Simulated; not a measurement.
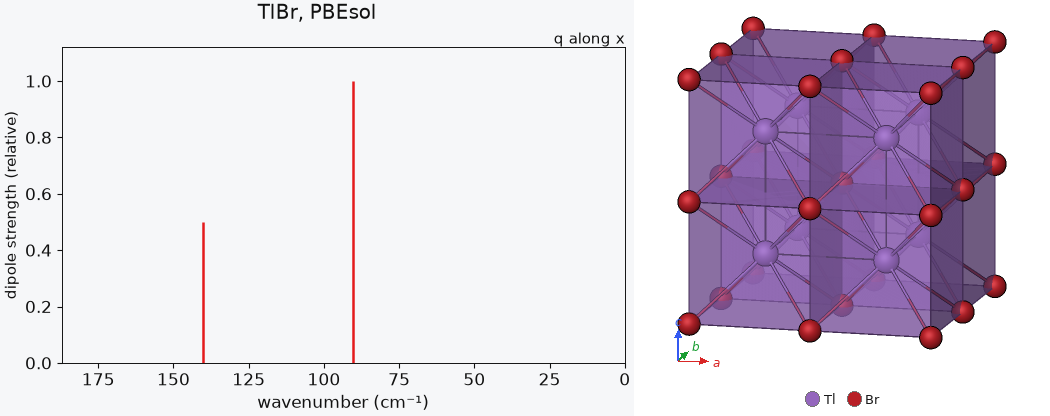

The figure shows the polar optical modes, transverse and longitudinal, approaching the zone centre along x for TlBr, space group Pm-3m (No. 221). The spectrum is scaled to its strongest line. The conventional cell is drawn beside the plot.

Starting cell:
```
CELL_PARAMETERS angstrom
3.66339 0.00000 0.00000
0.00000 3.66339 0.00000
0.00000 0.00000 3.66339
ATOMIC_POSITIONS crystal
Tl 0.00000 0.00000 0.00000
Br 0.50000 0.50000 0.50000
```

Method: optical phonons of an insulator on the approach to the zone centre along x, y and z with the field of polar modes, imaginary frequencies are negative; plane waves with PAW datasets. Level: PBEsol, no spin polarisation.

- wave cutoff: 420 eV
- k mesh: 8×8×8
- occupations: fixed
- pressure: 9 GPa

Q: Which of the stronger lines are transverse and which longitudinal?

A: The transverse (TO, twofold) lines lie at 90.3 and the longitudinal (LO) ones at 140.3 cm⁻¹, the same along x, y and z by the cubic symmetry.

Note: a crossing between the sampled k points may be missed; response not fully shown to be converged on the k mesh; gap may have closed between mesh points.

Cost: the PBEsol phonon run behind this took 16 s of wall time on one thread of Intel Xeon 6975P-C (Granite Rapids), with a peak memory of 0.54 GiB. The command was `dft run input.yaml --threads 1 --pin off --max-ram 1228MiB --backend cpu --events-out ev --progress --plain --runs-dir out`. The host was shared with other jobs. The program was a development build.
